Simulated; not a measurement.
Here is a crystal structure:

```cif
data_structure
_symmetry_space_group_name_H-M 'P 1'
_symmetry_Int_Tables_number 1
_cell_length_a 3.3617
_cell_length_b 3.3617
_cell_length_c 20.5478
_cell_angle_alpha 90.000
_cell_angle_beta 90.000
_cell_angle_gamma 120.000
_cell_volume 201.10
loop_
_atom_site_label
_atom_site_type_symbol
_atom_site_fract_x
_atom_site_fract_y
_atom_site_fract_z
_atom_site_occupancy
Zr1 Zr 0.00000 0.00000 0.00011 1
Cl1 Cl 0.33333 0.66667 0.08247 1
Cl2 Cl 0.00000 0.00000 0.25108 1
Zr2 Zr 0.66667 0.33333 0.33345 1
Cl3 Cl 0.00000 0.00000 0.41581 1
Cl4 Cl 0.66667 0.33333 0.58441 1
Zr3 Zr 0.33333 0.66667 0.66678 1
Cl5 Cl 0.66667 0.33333 0.74914 1
Cl6 Cl 0.33333 0.66667 0.91775 1
```

**What does this file describe?**

Its composition is ZrCl2. It is rhombohedral (trigonal R), space group R3m (No. 160). One cell contains 3 Zr, 6 Cl, 9 atoms in all. Zr bonds to six Cl in a trigonal prismatic arrangement at 2.58 Å. Around each Cl lie three Zr in a trigonal pyramidal arrangement at 2.58 Å. Not all metal-metal contacts are counted. The bonds build ZrCl2 layers parallel to (001).

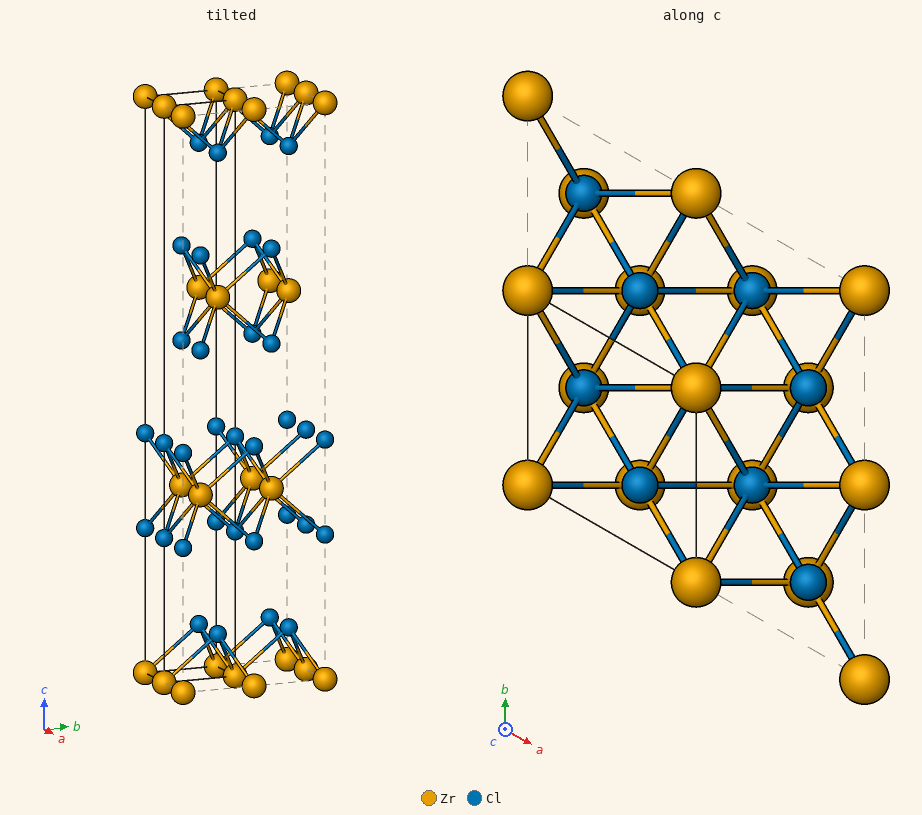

Ball-and-stick representation of a periodic structure, projected slightly off an axis and along the c axis. The solid box is one conventional unit cell, and 2×2×1 cells are shown.

The structure was taken from a structure as deposited in the Crystallography Open Database. The geometry was optimised with the program, DFT PBEsol, scalar-relativistic, plane waves, PAW.

Timing: the PBEsol cell relaxation behind this (3 atoms in its input) needed 3.1 min of wall time on one thread of Arm Neoverse N1, with a peak memory of 0.43 GiB. The command was `dft run input.yaml --threads 1 --pin off --max-ram 1331MiB --backend cpu --events-out ev --progress --plain --runs-dir out`. The host was shared, so the time is rough. The program was a development build.
